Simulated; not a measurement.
The calculation's input:

```
crystal:
  lattice:
    - [0.0, -2.0353166207, -2.0353166207]
    - [0.0, 2.0353166207, -2.0353166207]
    - [4.0706332413, 0.0, 0.0]
  atoms:
    - { symbol: Al, position: [0.5017581551, 0.4982418449, 2.07827e-05] }
    - { symbol: Al, position: [-0.0017581551, 0.0017581551, 0.4999792173] }
    - { symbol: "N", position: [0.5093351569, 0.4906648431, 0.4886504145] }
    - { symbol: "N", position: [-0.0093351569, 1.0093351569, 0.0113495855] }
basis:
  ecutwfc: 520.0
kpoints:
  mp_grid: { grid: [8, 8, 6] }
hamiltonian:
  xc: pbe
  pseudopotentials: { kind: paw }
scf:
  occupations: { method: gaussian, width: 0.05 }
output:
  forces: true
  stress: true
  eigenvalues: true
  write_density: true
  write_potential: true
  elf: true
  volumetric_format: npy
```

Run with:

```sh
dft run input.yaml --threads 1 --pin off --max-ram 2048MiB --backend cpu --events-out ev --progress --plain --runs-dir out
```

Below, planes, directions and counts refer to the conventional cell (a = 4.07 Å, b = 4.07 Å, c = 4.07 Å, α = 90.00°, β = 90.00°, γ = 90.00°).

Space group C2/m; a cell that goes back to a database of computed crystals (as listed there, or changed since), not necessarily the ambient phase; not relaxed (largest force 1.3 eV/Å).

Method: DFT PBE, scalar-relativistic, plane waves, PAW.

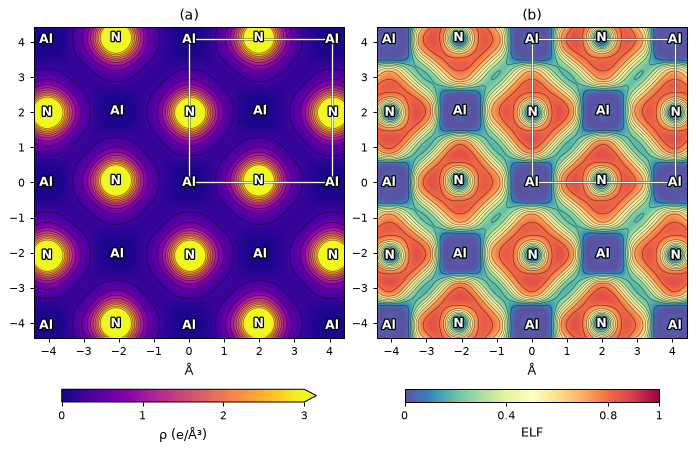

AlN. (a) valence pseudo-density; (b) ELF on the (010) plane of the conventional cell.

**What does the map show?**

Atoms in the plane: Al and N.
Al–N (1.99 Å): the density is about 0.56 e/Å³ at the midpoint; the ELF peaks at about 0.85 in the valence shell of N, 0.8 Å from its nucleus, and is about 0.80 at the midpoint.
Al–N (2.08 Å): the density is about 0.47 e/Å³ at the midpoint; the ELF peaks at about 0.85 in the valence shell of N, 0.8 Å from its nucleus, and is about 0.75 at the midpoint.
Between the atoms the lowest density in this plane is 0.19 e/Å³.

The PBE single point behind this (4 atoms in its input) took 8.6 s of wall time on one thread of Arm Neoverse N1, with a peak memory of 0.33 GiB. The host was shared, so the time is rough. The program was a development build.
